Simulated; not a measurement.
Geometry relaxation, with input and output: Ti (part 3 of 3)

Continued. System: Ti (slab, 5 atoms in the cell). Method: DFT r2SCAN, scalar-relativistic, plane waves, PAW, no spin polarisation; cutoff 500 eV, 9×9×1 k-mesh, Gaussian smearing of 0.1 eV. The structure derives from an entry of the Crystallography Open Database. The input holds or restrains some coordinates. It belongs to a series of runs on one base structure; here: clean slab, lower half held.

Geometry of the input (Å; fractional positions):
```
3.2518  0.0000  0.0000
0.0000  3.2518  0.0000
0.0000  0.0000  23.5036
Ti 0.5000  0.5000  0.3616
Ti 0.0000  0.0000  0.4308
Ti 0.5000  0.5000  0.5000
Ti 0.0000  0.0000  0.5692
Ti 0.5000  0.5000  0.6384
```

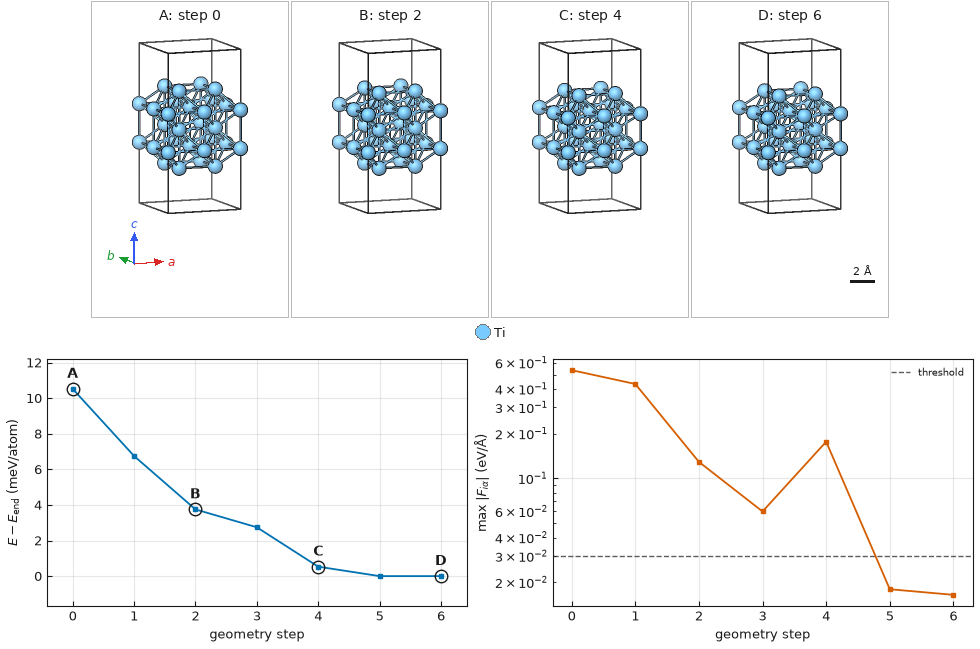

Frames of the restrained relaxation (ball-and-stick view of the 2 × 2 repeat of the cell, with the vacuum cut short, seen slightly off an axis) above the curves, on which the letters mark them (the first geometry is step 0 here and step 1 in the log).

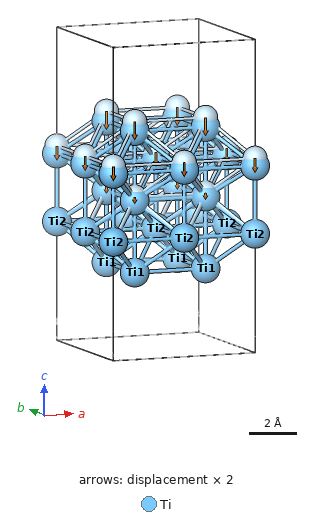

Start (faint) and end (solid) with the displacements as orange arrows, magnified 2 times (ball-and-stick view of the 2 × 2 repeat of the cell, with the vacuum cut short, seen slightly off an axis). The energy falls by 10.5 meV per atom in 6 geometry steps. Largest force component left free by the constraints: 0.53 eV/Å at the start, 0.016 eV/Å at the end. The largest move is that of Ti5, 0.41 Å. The lattice vectors keep their values. Distances before and after: Ti2–Ti4 3.252 → 2.928 Å, Ti3–Ti5 3.252 → 2.998 Å, Ti1–Ti3 3.252 → 3.094 Å, Ti3–Ti4 2.816 → 2.724 Å. (Atoms are counted from 1 in the order of the input.)

```
WARN: The output density's exchange-correlation potential varies sharply where the density is thin. Do not read a vacuum level from v_tot or v_xc, or from such a field of the output density. On a cell that repeats whose density bears no net charge and no dipole along the vacuum's axis use v_es (v_loc + v_h of the components); under efield.dipole_correction with no amplitude use v_es + v_field, which holds any external_charges[].barrier, or the levels of the report's work_function block, which leave it out; under a non-zero efield.amplitude the vacuum is tilted and has no level; on a cell that repeats and bears such a dipole with no correction it is tilted too, and efield.dipole_correction with no amplitude gives each side of its ramp a level where efield: is served; in a cell that repeats whose density bears a net charge (total_charge, or a fill off its count) it is curved and has none; of a slab under crystal.periodic whose density bears no net charge use v_es, which has a level on each side, short of where the two are joined; of another it falls or rises all the way out and has none; of a slab beside external_charges read slab_vacuum_level instead, which it has where they leave it neutral. The grid or the basis barely resolves most such structure, and the values can differ between equally converged runs; as a rule a tighter scf.convergence.dr2_threshold does not remove it. Where the density itself ripples (under the LDA too) a higher basis.ecutwfc lessens it. The files hold the spikes' plane waves up to the density's cutoff. Files: v_tot_of_output_density and the like, and their columns of v_z.tsv (output.write_potential); v_xc_of_output_density and the like, and their columns of v_comp_z.tsv (output.write_potential_components). Measured: with its Gaussian average of σ = 0.25 Å subtracted twice, the exchange-correlation potential is over 0.1 eV at 1578 of the grid points where the equally averaged density (valence and model cores) is under 1e-3 e/Å³, and 0.714 eV at the most among them, at an averaged density of 1.0e-8 e/Å³. The input density's (outcome.potential() and, of a run that writes arrays, v_tot and v_xc) is over 0.1 eV, so measured, at 177 points of its own thin density, 0.327 eV at the most. See output.write_potential in the manual, Limitations
SCF converged after 2 iterations
Free energy (F): -12518.961023 eV
Harris-Foulkes:  -12518.961023 eV  (|F-HF|=9.10e-9)
Internal energy: -12518.930559 eV  (E = F + TS)
E sigma→0 (E₀):  -12518.945791 eV
Entropy (-TS):   -0.030465 eV (-6.093 meV/atom)
Fermi energy:    2.603504 eV
Dipole field:    D = -0.000991 V/Å  (p = -0.001361 e·Å, saw-weighted, corrected)
Work function:   Φ+ = 3.2358 eV   Φ− = 3.2125 eV
Levels:          The Fermi level and band energies are counted from a zero that moves with the ramp; work functions are not
--- Per-component energies (eV) ---
  E_band       = -1487.835237
  E_kinetic    = 1361.769476
  E_local      = -59889.705633  (includes V_loc(G=0)·N_el)
  E_nonlocal   = 40.539080
  E_hartree    = 29258.839642
  E_xc         = -461.610129
  E_vxc        = -660.425275  (∫ρ·V_xc dr)
  E_paw        = -5285.485189  (= ΣΔE_a)
  E_vpaw       = -903.645447  (= ΣTr[D̂ρ^β])
  E_aug_tail   = 0.000481  (compensation charges beyond the density's cutoff)
  E_vtau       = 45.966105  (kinetic-family band-sum trace: ∫τ·v_τ [+ j·A + Jᵃ·Aᵃ] dr)
  E_efield     = 0.000001  (sawtooth field / dipole correction)
  E_vefield    = -0.010609  (∫n·V_field dr)
  E_ewald      = 22457.989000
  E_core_change = -1.267286  (= ΣΔE_core)
  E_smearing   = -0.030465  (= −TS)
  E_closure    = -0.000000  (closes the sum)
  Σ components = -12518.961023   (vs F -12518.961023, Δ=0.00e0)
--- Forces (eV/Å), atoms counted from 1 ---
  atom   1  Ti     0.00000000     0.00000000     0.43395173
  atom   2  Ti     0.00000000     0.00000000    -0.44389450
  atom   3  Ti     0.00000000     0.00000000     0.00768696
  atom   4  Ti     0.00000000     0.00000000    -0.01408184
  atom   5  Ti     0.00000000     0.00000000     0.01634142
  max |Σ_I F_I| component: 3.77e-6 eV/Å
--- Band table (eV; the first three rows and the last of 15) ---
  k-point 0: bands = ["-56.8921", "-56.8125", "-56.1315", "-56.0029", "-55.8664", "-32.2022", "-32.1245", "-31.9828", "-31.9828", "-31.9243", "-31.9243", "-31.4381", "-31.3751", "-31.3751", "-31.3632", "-31.1339", "-31.1339", "-31.0362", "-30.8715", "-30.8715", "-3.3243", "-1.9813", "-0.4040", "0.2472", "0.4288", "0.6248", "1.2344", "2.4435", "2.8652", "2.9720", "3.5433", "3.5466", "3.5466", "3.7736", "3.7736", "3.9720"]
  k-point 1: bands = ["-56.8903", "-56.8105", "-56.1242", "-56.0017", "-55.8723", "-32.2035", "-32.1275", "-32.0005", "-31.9792", "-31.9427", "-31.9197", "-31.4531", "-31.4406", "-31.3617", "-31.2982", "-31.1593", "-31.1349", "-31.0086", "-30.8871", "-30.8862", "-3.1063", "-1.7944", "-0.2715", "0.3499", "0.5443", "0.7101", "1.2928", "2.3745", "2.8436", "2.9880", "3.1512", "3.4203", "3.6246", "3.6359", "3.7634", "3.8014"]
  k-point 2: bands = ["-56.8858", "-56.8054", "-56.1039", "-55.9980", "-55.8897", "-32.2077", "-32.1359", "-32.0443", "-31.9880", "-31.9704", "-31.9080", "-31.5206", "-31.4713", "-31.3229", "-31.2572", "-31.1779", "-31.1372", "-30.9740", "-30.9286", "-30.9196", "-2.4855", "-1.2811", "0.0174", "0.5673", "0.7632", "0.8693", "1.6003", "2.3519", "2.7471", "2.7539", "2.8638", "2.9999", "3.4913", "3.6663", "3.6827", "3.8859"]
  k-point 14: bands = ["-56.8670", "-56.7849", "-56.0416", "-55.9572", "-55.9459", "-32.1694", "-32.1155", "-32.1118", "-32.0956", "-32.0671", "-32.0579", "-31.5823", "-31.5746", "-31.3512", "-31.3184", "-31.2290", "-31.1774", "-31.1650", "-30.8871", "-30.8776", "0.2607", "0.4263", "1.3713", "1.4241", "1.7540", "1.8170", "1.8548", "1.8816", "2.0868", "2.4597", "2.5032", "2.5355", "2.5588", "4.3433", "4.3490", "4.4952"]
--- Relaxed structure (7 steps of the walk, 7 accepted, 0 SCFs on fresh bases) ---
  F+E_penalty+E_count = -12518.96102310 eV   max|allowed force component| = 1.645e-2 eV/Å
  atoms:
    - { symbol: Ti, position: [0.5, 0.5, 0.3616470422] }
    - { symbol: Ti, position: [0.0, 0.0, 0.4308235211] }
    - { symbol: Ti, position: [0.5, 0.5, 0.49330163406325894] }
    - { symbol: Ti, position: [-5.552509437727922e-35, 0.0, 0.5554064019239809] }
    - { symbol: Ti, position: [0.5, 0.5, 0.6208719311640485] }
```

## Trajectory as extended XYZ (Å, eV, eV/Å), 7 frames, from step=1 to step=7
```
5
Lattice="3.2518 0.0000 0.0000 0.0000 3.2518 0.0000 0.0000 0.0000 23.5036" Properties=species:S:1:pos:R:3:forces:R:3 step=1 energy=-12518.90841
Ti    1.6259    1.6259    8.5000    0.0000   0.0000   0.5349
Ti    0.0000    0.0000   10.1259    0.0000   0.0000  -0.3725
Ti    1.6259    1.6259   11.7518    0.0000   0.0000   0.0000
Ti    0.0000    0.0000   13.3777    0.0000   0.0000   0.3725
Ti    1.6259    1.6259   15.0036    0.0000   0.0000  -0.5349
5
Lattice="3.2518 0.0000 0.0000 0.0000 3.2518 0.0000 0.0000 0.0000 23.5036" Properties=species:S:1:pos:R:3:forces:R:3 step=2 energy=-12518.92727
Ti    1.6259    1.6259    8.5000    0.0000   0.0000   0.5043
Ti    0.0000    0.0000   10.1259    0.0000   0.0000  -0.4286
Ti    1.6259    1.6259   11.7300    0.0000   0.0000   0.0259
Ti    0.0000    0.0000   13.3486    0.0000   0.0000  -0.4317
Ti    1.6259    1.6259   14.8106    0.0000   0.0000   0.3299
5
Lattice="3.2518 0.0000 0.0000 0.0000 3.2518 0.0000 0.0000 0.0000 23.5036" Properties=species:S:1:pos:R:3:forces:R:3 step=3 energy=-12518.94228
Ti    1.6259    1.6259    8.5000    0.0000   0.0000   0.4935
Ti    0.0000    0.0000   10.1259    0.0000   0.0000  -0.4020
Ti    1.6259    1.6259   11.7156    0.0000   0.0000  -0.0029
Ti    0.0000    0.0000   13.3086    0.0000   0.0000  -0.1291
Ti    1.6259    1.6259   14.8311    0.0000   0.0000   0.0408
5
Lattice="3.2518 0.0000 0.0000 0.0000 3.2518 0.0000 0.0000 0.0000 23.5036" Properties=species:S:1:pos:R:3:forces:R:3 step=4 energy=-12518.94730
Ti    1.6259    1.6259    8.5000    0.0000   0.0000   0.4799
Ti    0.0000    0.0000   10.1259    0.0000   0.0000  -0.3909
Ti    1.6259    1.6259   11.6879    0.0000   0.0000   0.0001
Ti    0.0000    0.0000   13.2498    0.0000   0.0000  -0.0300
Ti    1.6259    1.6259   14.7935    0.0000   0.0000  -0.0599
5
Lattice="3.2518 0.0000 0.0000 0.0000 3.2518 0.0000 0.0000 0.0000 23.5036" Properties=species:S:1:pos:R:3:forces:R:3 step=5 energy=-12518.95837
Ti    1.6259    1.6259    8.5000    0.0000   0.0000   0.4518
Ti    0.0000    0.0000   10.1259    0.0000   0.0000  -0.4370
Ti    1.6259    1.6259   11.5960    0.0000   0.0000  -0.0026
Ti    0.0000    0.0000   13.0548    0.0000   0.0000   0.1643
Ti    1.6259    1.6259   14.6263    0.0000   0.0000  -0.1766
5
Lattice="3.2518 0.0000 0.0000 0.0000 3.2518 0.0000 0.0000 0.0000 23.5036" Properties=species:S:1:pos:R:3:forces:R:3 step=6 energy=-12518.96102
Ti    1.6259    1.6259    8.5000    0.0000   0.0000   0.4343
Ti    0.0000    0.0000   10.1259    0.0000   0.0000  -0.4439
Ti    1.6259    1.6259   11.5944    0.0000   0.0000   0.0066
Ti    0.0000    0.0000   13.0540    0.0000   0.0000  -0.0133
Ti    1.6259    1.6259   14.5927    0.0000   0.0000   0.0179
5
Lattice="3.2518 0.0000 0.0000 0.0000 3.2518 0.0000 0.0000 0.0000 23.5036" Properties=species:S:1:pos:R:3:forces:R:3 step=7 energy=-12518.96102
Ti    1.6259    1.6259    8.5000    0.0000   0.0000   0.4340
Ti    0.0000    0.0000   10.1259    0.0000   0.0000  -0.4439
Ti    1.6259    1.6259   11.5944    0.0000   0.0000   0.0075
Ti    0.0000    0.0000   13.0540    0.0000   0.0000  -0.0141
Ti    1.6259    1.6259   14.5927    0.0000   0.0000   0.0165
```

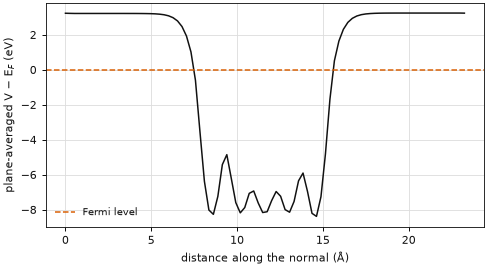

Plane average of the electrostatic potential energy of an electron across the cell, from the Fermi level. The vacuum level lies 3.24 eV above the Fermi level on the upper side and 3.21 eV on the lower.

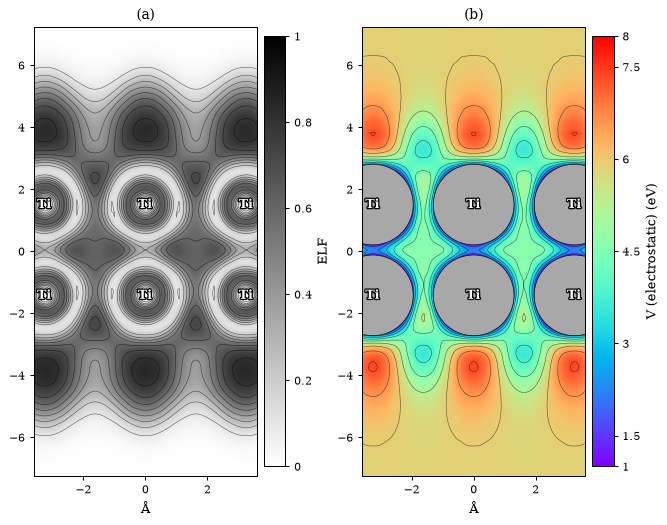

(a) ELF; (b) electrostatic potential energy of an electron on the (010) plane of the calculation cell, a cut from vacuum to vacuum. Grey discs, where drawn, cover atomic cores. The section cuts through Ti sites. Ti–Ti (2.93 Å): the ELF is about 0.30 at the midpoint; no localised pair between them. The strong features right at Ti lie inside the PAW spheres (semicore, d or f shells) and say nothing about bonding. In a PAW calculation such maps are meaningful between the atoms, not at the nuclei.

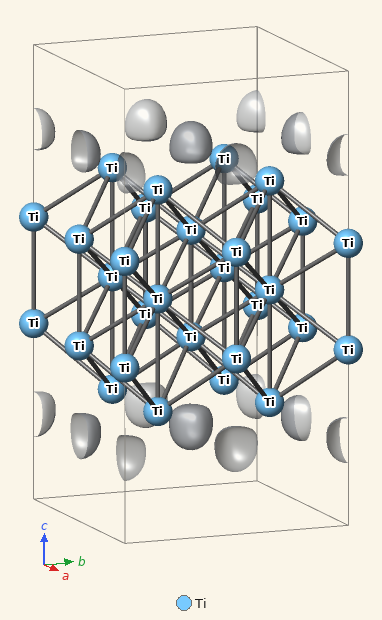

Isosurface of the ELF at 0.75 (grey), seen slightly off an axis. Core shells and regions of very low density are left out. Sticks mark near contacts. Values along some short contacts: Ti–Ti (2.72 Å): the ELF is about 0.15 at the midpoint (no shared electron pair). Ti–Ti (2.77 Å): the ELF is about 0.20 at the midpoint (no shared electron pair).

## Summary

```csv
quantity,value
outcome,converged under the restraints of the input
electrons treated,60
free energy,−12518.9610 eV
"work function, top face",3.24 eV
"work function, bottom face",3.21 eV
Fermi energy,2.604 eV
gap on the k-point mesh,none (metallic)
final volume,248.53 Å³
work function (upper face),3.24 eV
"largest force (length of the vector) at the end, held atoms and coordinates included",0.444 eV/Å
wall time,56 s (CPU time 1.8 min)
peak memory,0.98 GiB
```

## Notes

Warnings of the run: the exchange-correlation potential is rough where the density is thin.
